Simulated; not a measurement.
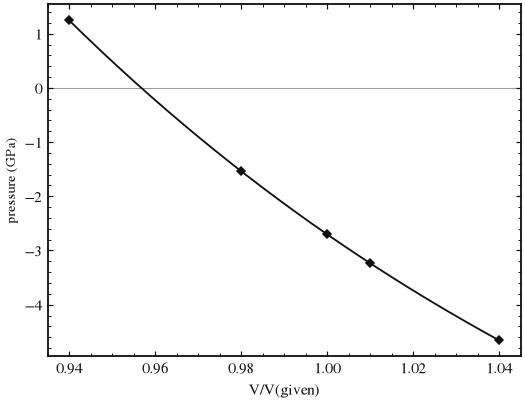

The plot gives the computed pressure against V/V(given).

Computed with an electronic-structure code: periodic Kohn-Sham DFT of a crystal at fixed atoms, scaled to the stated factor times the given cell; pressure positive in compression, energy less spherical unpolarised free atoms. Level: LDA.

**For which of these solids was it computed?**
A. CdS, P6_3mc (No. 186), 25.0 Å³/atom
B. NbPd₃, I4/mmm (No. 139), 14.9 Å³/atom
C. Al₂Pt, Fm-3m (No. 225), 17.2 Å³/atom

A, CdS: pressure from −4.659 GPa to 1.244 GPa. The others give: NbPd₃, pressure from −12.4 GPa to 11.8 GPa; Al₂Pt, pressure from −8.5 GPa to 5.2 GPa.

For Al₂Pt, limits of the calculation: no spin-orbit coupling on heavy atoms.

For CdS, limits of the calculation: field gradient without spin-orbit coupling on heavy atoms; the atomic fractions, and in a volume scan the shape, are frozen while scaling, which makes layered, chain and framework solids too stiff.

For NbPd₃, limits of the calculation: field gradient without spin-orbit coupling on heavy atoms; no gap: field gradients move with the k mesh; the atomic fractions, and in a volume scan the shape, are frozen while scaling, which makes layered, chain and framework solids too stiff.

Timing: 14 timed runs behind this (inputs of 3 to 4 atoms) needed 12 s to 3.1 min of wall time each (median 26 s), on one thread of Arm Neoverse V1. Launch command: `dft run input.yaml --threads 1 --pin off --max-ram 4096MiB --backend cpu --events-out ev --progress --plain --runs-dir out`. The hosts were shared, so the times are rough. The program was a development build.
